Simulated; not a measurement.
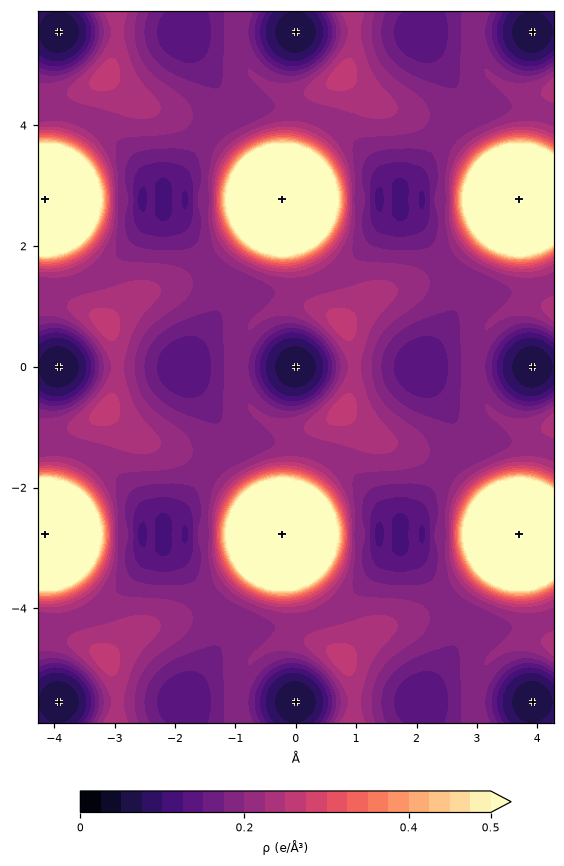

The valence charge density (pseudo) on a plane through atoms (crosses mark nuclei in the plane).

Method: DFT PBEsol, scalar-relativistic, plane waves, PAW.

Candidates:
A. Al3Cu, a = 3.92 Å, b = 3.92 Å, c = 3.92 Å, α = 90.00°, β = 90.00°, γ = 90.00°. Space group P4mm; a structure from a database of computed crystals, not necessarily the ambient phase; changed on purpose from its base cell (one atom moved); not relaxed (largest force 1.5 eV/Å); computed without spin polarisation.
B. NbRh3, a = 3.85 Å, b = 3.85 Å, c = 3.85 Å, α = 90.00°, β = 90.00°, γ = 90.00°. Space group Pm-3m; computed without spin polarisation.
C. ZrSnTe, a = 4.04 Å, b = 4.04 Å, c = 8.68 Å, α = 90.00°, β = 90.00°, γ = 90.00°. Space group P4/nmm; a structure from a database of computed crystals, not necessarily the ambient phase.

Q: Which system is this?

A: Candidate A: Al3Cu on the (110) plane of the conventional cell, which holds Al and Cu. Al–Cu (2.78 Å): the density is about 0.21 e/Å³ at the midpoint.

Wall time of the runs: PBEsol single point (4 atoms), 7.6 s on one thread (processor not recorded); PBEsol cell relaxation (2 runs, 4 to 6 atoms), 31 s to 1.8 min each on one thread of Intel Xeon 6975P-C (Granite Rapids). This isn't a like-for-like benchmark. Some hosts were shared, and the program was a development build.
